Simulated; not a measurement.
System: FeRh, space group Pm-3m (No. 221).

Structure:
```
CELL_PARAMETERS angstrom
3.00830 0.00000 0.00000
0.00000 3.00830 0.00000
0.00000 0.00000 3.00830
ATOMIC_POSITIONS crystal
Fe 0.00000 0.00000 0.00000
Rh 0.50000 0.50000 0.50000
```

Method: third-order Birch-Murnaghan fit to density functional energies at scaled volumes of the given relaxed cell, shape and atoms relaxed at each volume (as far as symmetry leaves them free); energies count from the fitted minimum; plane waves with PAW datasets, Γ-centred k mesh. Level: PBE, collinear spin. The state reached is ferromagnetic.

wave cutoff 420 eV; k mesh 14×14×14; occupations Gaussian; smearing width 0.1 eV.

Describe the result: the energy above the minimum and pressure against volume. The volume takes the values 11.979, 12.387, 12.796, 13.204, 13.612, 14.021, 14.429, 14.974 Å³/atom.

A third-order Birch–Murnaghan fit gives V0 = 13.61 Å³/atom, B0 = 198 GPa and B′ = 4.6. The energy above the minimum is 153.9 meV/atom at volume 11.979 Å³/atom and 70.7 meV/atom at 14.974 Å³/atom; the lowest computed point is at volume 13.612 Å³/atom (−0.1 meV/atom). The pressure falls from 33.63 GPa at volume 11.979 Å³/atom to −15.00 GPa at 14.974 Å³/atom, and changes sign near 13.61 Å³/atom. The solid is metallic at every point.

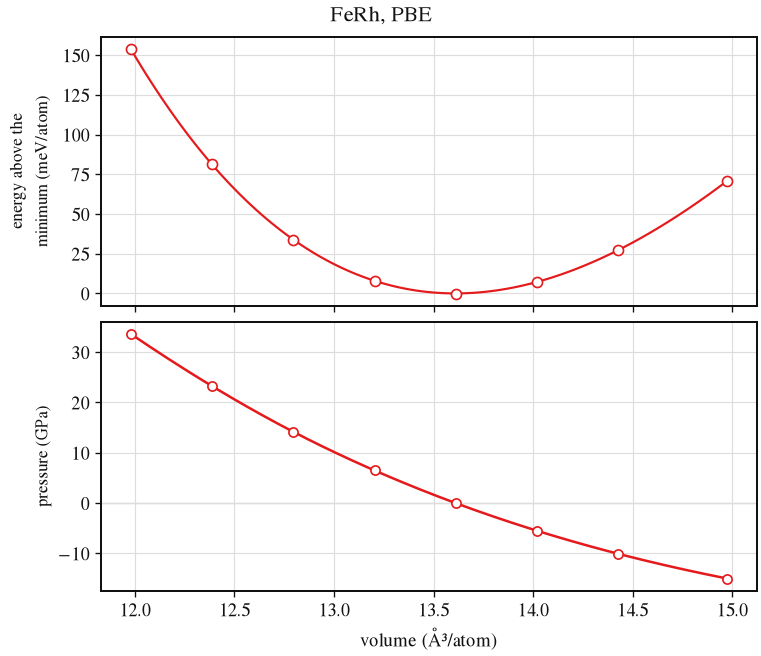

Wall-clock times with 2 atoms in the input, where recorded: PBE single point (7 runs), 13 to 17 s each; PBE cell relaxation, 48 s. They ran on one thread of Arm Neoverse V1. Launch command: `dft run input.yaml --threads 1 --pin off --max-ram 2560MiB --backend cpu --events-out ev --progress --plain --runs-dir out`. The times give a sense of scale, and aren't a controlled comparison. The hosts were shared, and the program was a development build.
